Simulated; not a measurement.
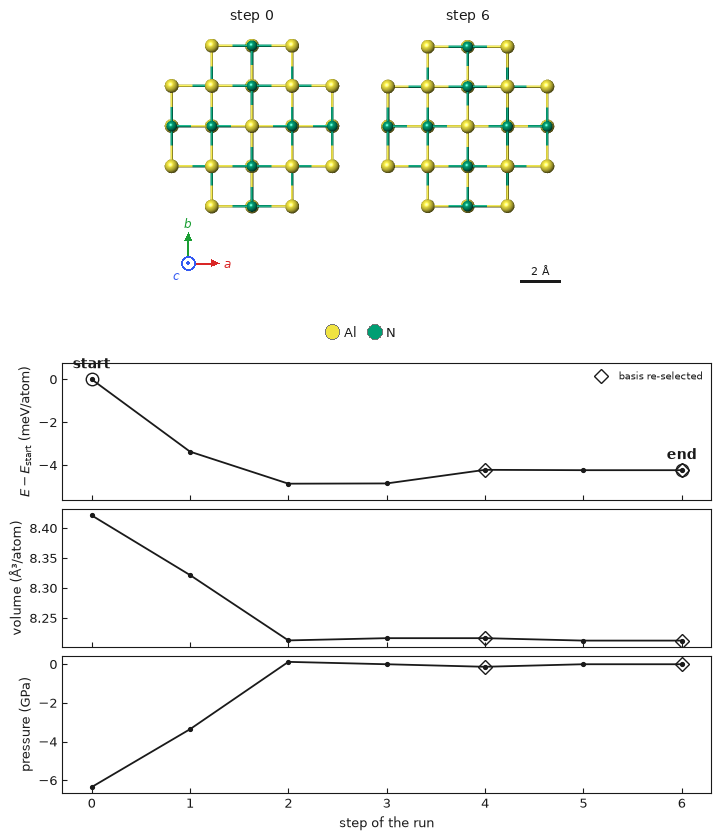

First and last geometry of a relaxation of a crystal of AlN (set up in Fm-3m), with the history of the run. A ball-and-stick model of the conventional cell (4 times the calculation's cell), seen along the c axis. Lengths and directions refer to the drawn axes.

The run lets cell and atoms move.

All numbers below come from Kohn-Sham DFT of a periodic cell, PBE with D4, built-in PAW.

Input
```yaml
crystal:
  lattice:
    - [0.0, 2.034518, 2.034518]
    - [2.034518, 0.0, 2.034518]
    - [2.034518, 2.034518, 0.0]
  atoms:
    - { symbol: Al, position: [0.5, 0.5, 0.5] }
    - { symbol: "N", position: [0.0, 0.0, 0.0] }
hamiltonian:
  xc: pbe
  pseudopotentials: { kind: paw }
  dispersion: d4
kpoints:
  mp_grid: { grid: [11, 11, 11] }
scf:
  occupations: { method: fermi_dirac, width: 0.05 }
output:
  forces: true
  stress: true
  eigenvalues: true
relax:
  f_tol: 0.01
  max_steps: 40
  cell: { stress_tol: 0.05 }
```

Launched with:
```bash
dft run input.yaml --threads 2 --pin off --max-ram 5632MiB --backend cpu --events-out ev --progress --plain --runs-dir out
```

**Did the run converge, and what did it change?**

It converged. No atom moves by more than 0.005 Å relative to the cell. The volume changes by −2.5 %, with a = b = c 4.069 → 4.035 Å (−0.8 %). Among the contacts that change: Al–N 2.035 → 2.018 Å. The space group stays Fm-3m (No. 225). The energy falls by 4.2 meV per atom in 4 accepted moves (6 points after the start). All forces vanish by symmetry, so only the cell relaxes. Pressure: −6.35 GPa at the start and 0.00 GPa at the end. At 2 points the geometry stayed and the basis and grid were re-selected for the new cell (energy shift of 0.6 meV per atom at most each time).

| step | E − E(0), meV/atom | pressure, GPa | volume, Å³/atom | note |
| --- | --- | --- | --- | --- |
| 0 | 0.00 | -6.35 | 8.421 |  |
| 1 | -3.37 | -3.36 | 8.322 |  |
| 2 | -4.86 | 0.12 | 8.213 |  |
| 3 | -4.85 | 0.00 | 8.216 |  |
| 4 | -4.21 | -0.13 | 8.216 | same geometry, new basis |
| 5 | -4.23 | 0.00 | 8.212 |  |
| 6 | -4.23 | 0.00 | 8.212 | same geometry, new basis |

The PBE+D4 cell relaxation behind this (2 atoms in its input) took 4.3 s of wall time on 2 threads of Arm Neoverse V2, with a peak memory of 0.26 GiB. The host was shared with other jobs. The program was a development build.
